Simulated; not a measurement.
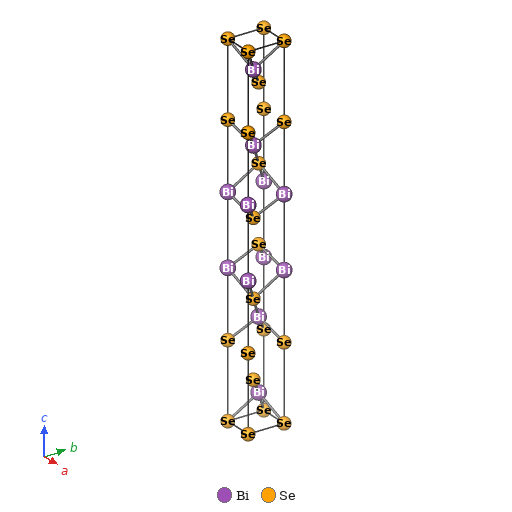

System: Bi₂Se₃, space group R-3m (No. 166). The picture shows the conventional cell.

Starting cell:
```xyz
5
Lattice="2.0715 1.1960 9.5453 -2.0715 1.1960 9.5453 0.0000 -2.3920 9.5453" Properties=species:S:1:pos:R:3 pbc="T T T"
Bi    0.0000    0.0000   17.1587
Bi    0.0000    0.0000   11.4773
Se    0.0000    0.0000   22.5738
Se    0.0000    0.0000    6.0622
Se    0.0000    0.0000    0.0000
```

How it was computed, with an electronic-structure code: plane-wave DFT, no spin polarisation; energies at scaled volumes of the given cell, shape and fractions fixed, counted from the fit's minimum, third-order Birch-Murnaghan fit. Level: PBE.

k mesh 8×8×8; occupations Fermi–Dirac; smearing width 0.05 eV; potentials built-in PAW; wave cutoff 420 eV; density cutoff 1680 eV.

Describe the result: the energy and pressure against volume. The volume takes the values 26.68, 27.24, 27.81, 28.38, 28.95, 29.51, 30.08 Å³/atom.

A third-order Birch–Murnaghan fit gives V0 = 29.57 Å³/atom, B0 = 56.7 GPa and B′ = 4.5. The energy is 60.30 meV/atom at volume 26.68 Å³/atom and 1.53 meV/atom at 30.08 Å³/atom; the lowest computed point is at volume 29.51 Å³/atom (0.02 meV/atom), and no other minimum shows. The pressure falls from 7.34 GPa at volume 26.68 Å³/atom to −0.94 GPa at 30.08 Å³/atom, and changes sign near 29.57 Å³/atom.

| volume (Å³/atom) | energy (meV/atom) | pressure (GPa) |
| --- | --- | --- |
| 26.68 | 60.30 | 7.34 |
| 27.24 | 37.49 | 5.57 |
| 27.81 | 20.62 | 3.98 |
| 28.38 | 9.10 | 2.55 |
| 28.95 | 2.40 | 1.26 |
| 29.51 | 0.02 | 0.10 |
| 30.08 | 1.53 | −0.94 |

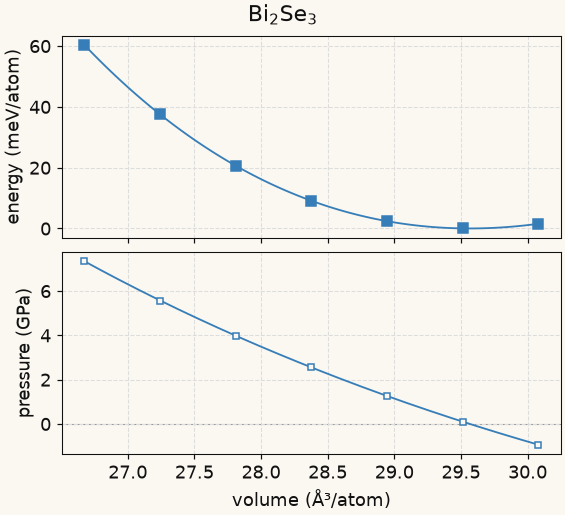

Caveats: spin-orbit coupling left out, heavy elements; the atomic fractions, and in a volume scan the shape, are frozen while scaling, which makes layered, chain and framework solids too stiff.

Run time: a run of the PBE equation of state behind this (5 atoms in its input) took 82 s of wall time on 2 threads of Arm Neoverse V2. The host was shared, and the program was a development build.
